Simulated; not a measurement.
# A series of single points on BN

System: BN (4 atoms in the cell).
Method: DFT PBEsol, scalar-relativistic, plane waves, PAW, no spin polarisation.

The 5 runs differ only in the geometry, by a shift of atoms along one path in a fixed cell. The shift s is measured from run 3: B1 moves along the Cartesian direction (−0.50, 0.87, 0.00), and B2, N3 and N4 with it in fixed proportion. The structure derives from a Materials Project entry.

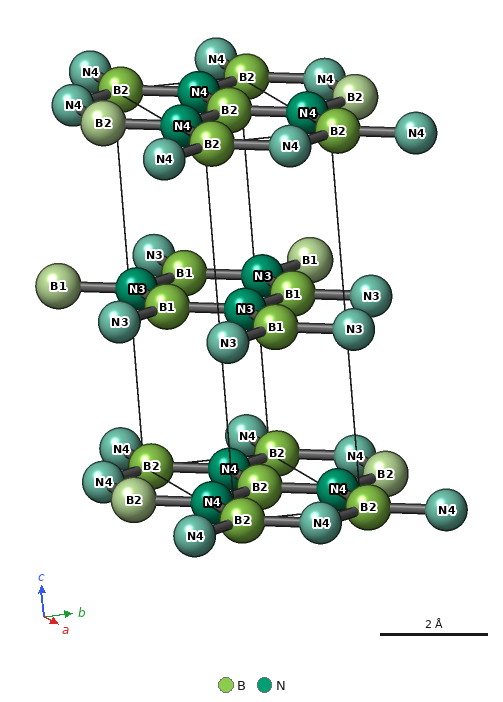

Figure 1. The structure of run 3 (ball-and-stick view of the cell 2 times as large as that of the calculation, set on its symmetry axes, seen slightly off an axis; neighbours outside the cell are drawn fainter; atoms are numbered from 1 in the order of the input).

**Input of run 3**
```yaml
crystal:
  lattice:
    - [1.2855820931, -2.2266935025, 0.0]
    - [2.5711641862, 0.0, 0.0]
    - [1.2855820931, -0.7422311675, 6.9808187488]
  atoms:
    - { symbol: B, position: [0.5579713704, 0.5001907383, 0.4994277822] }
    - { symbol: B, position: [-0.0575920687, 0.0001885635, 0.9994343126] }
    - { symbol: "N", position: [0.8912767487, 0.8335949235, 0.4992152197] }
    - { symbol: "N", position: [0.2759109495, 0.3335927747, 0.9992216855] }
basis:
  ecutwfc: 520.0
kpoints:
  mp_grid: { grid: [12, 12, 10] }
hamiltonian:
  xc: pbesol
scf:
  occupations: { method: gaussian, width: 0.05 }
output:
  forces: true
  stress: true
  eigenvalues: true
```

Command:
```bash
dft run input.yaml --threads 1 --pin off --max-ram 2048MiB --backend cpu --events-out ev --progress --plain --runs-dir out
```

Lattice vectors (Å) and fractional positions of run 3:
```
   1.285582   -2.226694    0.000000
   2.571164    0.000000    0.000000
   1.285582   -0.742231    6.980819
B   0.557971  0.500191  0.499428
B  -0.057592  0.000189  0.999434
N   0.891277  0.833595  0.499215
N   0.275911  0.333593  0.999222
```

Run 2 differs from it as follows:
```diff
-    - { symbol: B, position: [0.5579713704, 0.5001907383, 0.4994277822] }
-    - { symbol: B, position: [-0.0575920687, 0.0001885635, 0.9994343126] }
-    - { symbol: "N", position: [0.8912767487, 0.8335949235, 0.4992152197] }
-    - { symbol: "N", position: [0.2759109495, 0.3335927747, 0.9992216855] }
+    - { symbol: B, position: [0.6157131578, 0.5001918249, 0.4994245193] }
+    - { symbol: B, position: [-0.1153338561, 0.0001874768, 0.9994375755] }
+    - { symbol: "N", position: [0.9489197845, 0.8335959972, 0.499211989] }
+    - { symbol: "N", position: [0.2182679137, 0.3335917011, 0.9992249162] }
```

**Results, with one run withheld**

```tsv
run	shift s of B1 (Å)	free energy per atom, from the lowest run given (meV)	pressure (GPa)	gap on the mesh (eV)	force along the path (eV/Å)
1	−0.2970	4.17	−16.04	3.61	0.044
2	−0.1485	?	?	?	?
3	0.0000	0.66	−16.14	3.99	0.034
4	0.1486	0.00	−16.16	4.10	0.000
5	0.5942	4.17	−16.04	3.61	−0.044
```

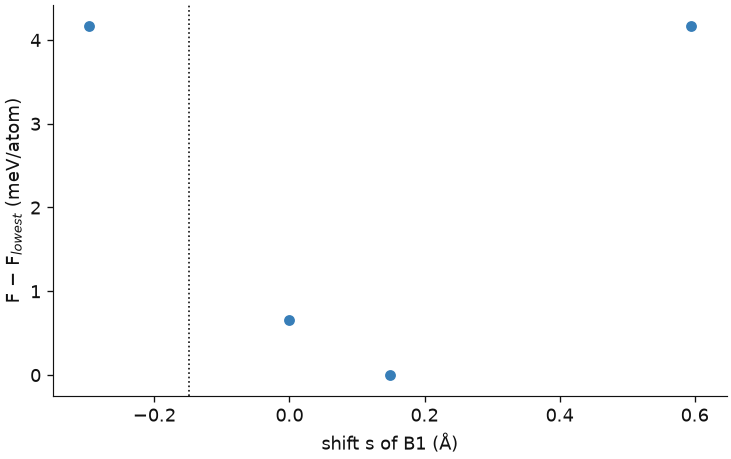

Figure 2. Free energy per atom of the runs given; the dotted line marks run 2.

What should run 2 give?

A quadratic polynomial in the coordinate, fitted to the 4 runs given, misses them by at most 0.11 meV per atom. With x = s − 0.1114, it reads F = 0.12412 − 1.5691 x + 20.557 x² (meV per atom). At run 2 it gives 1.92 meV per atom, and the run itself gives 2.31. The slope of the fit gives a force −dF/ds of 0.049 eV/Å along the path (summed over the atoms that move), and the printed forces give 0.052 eV/Å. The fit has its minimum at s = 0.1496 Å. The gap on the mesh lies between 3.61 eV (run 1) and 4.10 eV (run 4); run 2 has 3.86 eV. These are gaps of this functional on this mesh, which can miss the band edges; they aren't the measured gap.

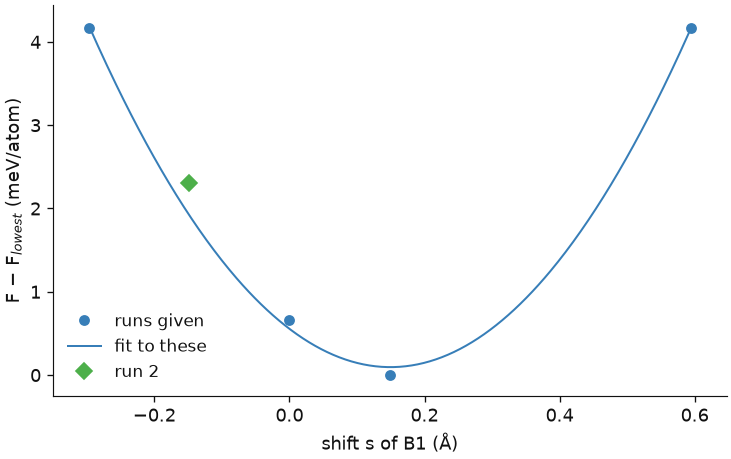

Figure 3. The fit and the withheld run.

**Output, shortened to warnings, some set-up lines, iterations and results (run 2)**
```
Warning: the atoms were moved onto the symmetric positions of the space group found under crystal.symmetry.tolerance 1.0e-5 (fractional; no operation is sought that the atoms, as they stand in a round, miss by more than twice it, and no atom is moved by as much as it), and the run uses the moved positions. Before a round's move an operation carried an atom to 9.11e-5 Å from where it should land, …
Warning: crystal.symmetry: narrowed to the stabiliser of the k-point mesh — unitary ops 2 → 1; excluded 1 operation that carries a point of the 12×12×10 mesh (shift [0, 0, 0]) off the mesh (the run samples exactly the mesh kpoints.mp_grid names, as under crystal.symmetry.detect: false, and its converged state has the mesh's symmetry, not the crystal's; ε∞, the Born charges and the force constants …
Basis set: ecut = 520 eV, 1081 PW (Γ), exchange–correlation on 40×40×108 points (8 copies of the dense FFT grid, shifted against one another)
Symmetry: 1 space group operations
k-points: 724 of 1440 (time reversal used)
Initial density: superposition of atomic densities (neutral atoms: chi_scale 0, normalization atom), corrected by the library's trained network
[...]
SCF iter   1: F=—  HF=-1067.406825 eV  |F-HF|=—  |Δ(HF+E_count)|=         —  Δρ=9.57e-3  dr2=3.17e-2  ethr=1.77e-3  ⟨swp⟩=6.6  Hψ=53293  notcnv=0
SCF iter   2: F=—  HF=-1067.400008 eV  |F-HF|=—  |Δ(HF+E_count)|=   6.82e-3  Δρ=3.77e-3  dr2=4.16e-3  ethr=1.98e-4  ⟨swp⟩=2.6  Hψ=22219  notcnv=0
SCF iter   3: F=—  HF=-1067.398950 eV  |F-HF|=—  |Δ(HF+E_count)|=   1.06e-3  Δρ=1.10e-3  dr2=2.64e-4  ethr=2.60e-5  ⟨swp⟩=2.3  Hψ=14426  notcnv=0
SCF iter   4: F=—  HF=-1067.399042 eV  |F-HF|=—  |Δ(HF+E_count)|=   9.22e-5  Δρ=1.24e-4  dr2=2.94e-6  ethr=1.65e-6  ⟨swp⟩=2.7  Hψ=14913  notcnv=0
SCF iter   5: F=—  HF=-1067.399062 eV  |F-HF|=—  |Δ(HF+E_count)|=   2.03e-5  Δρ=1.48e-5  dr2=2.75e-8  ethr=1.84e-8  ⟨swp⟩=2.9  Hψ=14019  notcnv=0
SCF iter   6: F=-1067.399062 eV  HF=-1067.399062 eV  |F-HF|=4.12e-9  |Δ(HF+E_count)|=   1.14e-7  Δρ=4.11e-6  dr2=5.83e-9  ethr=1.72e-10  ⟨swp⟩=2.3  Hψ=34329  notcnv=0
SCF 1 converged in 6 iterations: F = -1067.399062 eV  dr2 = 5.83e-9
SCF converged after 6 iterations
Free energy (F): -1067.399062 eV
Harris-Foulkes:  -1067.399062 eV  (|F-HF|=4.12e-9)
Internal energy: -1067.399062 eV  (E = F + TS)
E sigma→0 (E₀):  -1067.399062 eV
Fermi energy:    5.810444 eV
--- Per-component energies (eV) ---
  E_band       = -51.398320
  E_kinetic    = 357.355565
  E_local      = -724.335853  (includes V_loc(G=0)·N_el)
  E_nonlocal   = 114.574710
  E_hartree    = 235.289256
  E_xc         = -180.321275
  E_vxc        = -224.604829  (∫ρ·V_xc dr)
  E_paw        = -396.985924  (= ΣΔE_a)
  E_vpaw       = -44.966599  (= ΣTr[D̂ρ^β])
  E_aug_tail   = 0.000017  (compensation charges beyond the density's cutoff)
  E_ewald      = -473.061178
  E_core_change = 0.085620  (= ΣΔE_core)
  E_smearing   = -0.000000  (= −TS)
  E_closure    = -0.000000  (closes the sum)
  Σ components = -1067.399062   (vs F -1067.399062, Δ=0.00e0)
--- Forces (eV/Å), atoms counted from 1 ---
  atom   1  B     -0.00835396     0.00897799    -0.00980142
  atom   2  B      0.00360183    -0.01173010    -0.00980270
  atom   3  N     -0.00457367     0.01341220     0.00980182
  atom   4  N      0.00932549    -0.01066071     0.00980160
  max |Σ_I F_I| component: 6.99e-7 eV/Å
--- Stress (GPa, compression-positive) ---
      -24.298192       0.052230      -0.273098
        0.052230     -24.358499      -0.157686
       -0.273098      -0.157686       0.379297
  P = ⅓ Tr σ = -16.0925 GPa (-160.925 kbar)
```

The program warns: the structure was made exactly symmetric; the k-point mesh lowers the symmetry that the run can use.

Time and hardware: 5 timed runs behind this (PBEsol single point; inputs of 4 atoms) took 11 to 20 s of wall time each (median 19 s), on one thread of Intel Xeon 6975P-C (Granite Rapids). The hosts were shared, and the program was a development build.
